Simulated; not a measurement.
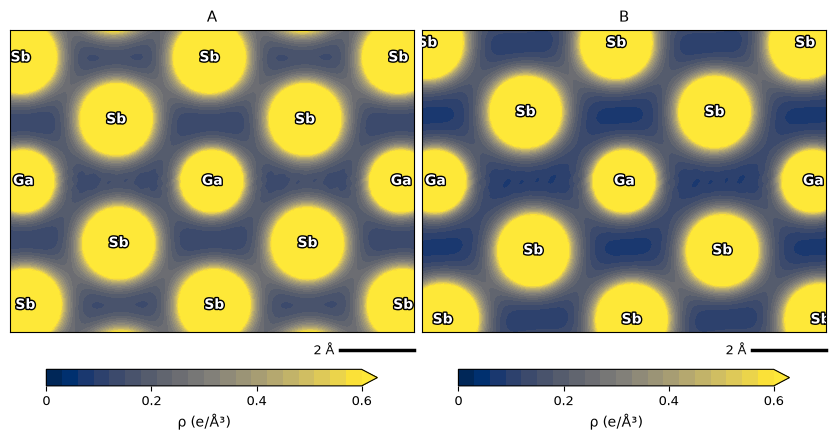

GaSb3. The valence charge density (pseudo) of two cells that differ in size and shape, on the (11̄0) plane of each (indices in the axes of the calculation cell), at one length scale and on one colour scale: B has 24.6 Å³ an atom and A 22.0.

Space group C2/m; a point of a scan over the structure, not its minimum; a cell that goes back to a database of computed crystals (as listed there, or changed since), not necessarily the ambient phase; PAW files of the earlier set (soft_1).

Level of theory: DFT LDA, scalar-relativistic, plane waves, PAW.

In a PAW calculation such maps are meaningful between the atoms, not at the nuclei.

### What changes from the larger cell to the smaller?

From the larger cell to the smaller, the shortest Ga–Sb contact goes from 3.09 to 3.03 Å, and the density at its midpoint from 0.19 to 0.21 e/Å³; Sb–Sb goes from 3.09 to 3.03 Å, and the density at its midpoint from 0.24 to 0.26 e/Å³; the pressure goes from −1.5 to 7 GPa.

Run times: of two timed runs behind this (LDA single point; inputs of 4 atoms), the shorter took 58 s of wall time and the longer 65 s, on 2 threads of Arm Neoverse N1. The hosts were shared, so the times are rough. The program was a development build.
